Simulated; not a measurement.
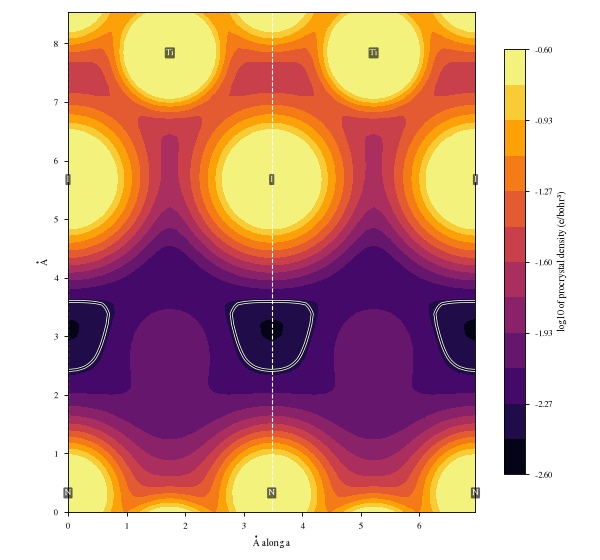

Procrystal electron density of TiIN (Pmmn), computed on the section y = 0.000 (parallel to a and c; the dashed line is one cell). It is the sum of the densities of spherically averaged neutral Hartree-Fock atoms, not a self-consistent density. The black line is the 0.005 e/bohr³ contour that bounds the voids. From Rb on the atoms have core potentials, so only their outer electrons count. The usual level for crystal voids is 0.002 e/bohr³; this crystal has almost no region below it, so a higher level is used, which marks the interstitial space of lowest density.

Origin of the cell: coordinates from a relaxation (final pressure about 5 GPa) with DFT, PAW plane waves, r2scan.

```yaml
crystal:
  lattice:
    - [3.47950, 0.00000, 0.00000]
    - [0.00000, 3.89778, 0.00000]
    - [0.00000, 0.00000, 8.53784]
  atoms:
    - { symbol: N, position: [0.50000, 0.50000, 0.96195] }
    - { symbol: N, position: [0.00000, 0.00000, 0.03805] }
    - { symbol: Ti, position: [0.00000, 0.50000, 0.08178] }
    - { symbol: Ti, position: [0.50000, 0.00000, 0.91822] }
    - { symbol: I, position: [0.50000, 0.50000, 0.33518] }
    - { symbol: I, position: [0.00000, 0.00000, 0.66482] }
```

What share of the cell is void by this measure?

Answer. The voids take about 1.4 % of the cell (1.6 Å³ of 115.8 Å³) and are bounded by about 8.7 Å² of surface per cell.

Are the voids connected in the whole crystal?

Answer. They are isolated pockets that do not connect across cells.

How low does the density fall, and where?

Answer. To about 0.0035 e/bohr³ near 0.00, 0.00, 0.38 (fractional), 2.5 Å from the nearest nucleus.

At what density do the voids first join through the crystal?

Answer. At about 0.0061 e/bohr³, as one-dimensional channels along [100].

The run behind this (6 atoms in its input) took 2.4 min of wall time on 2 threads (processor not recorded). Launch command: `dft run input.yaml --threads 2 --pin off --max-ram 3584MiB --backend cpu --events-out ev --progress --plain --runs-dir out`. The program was a development build.
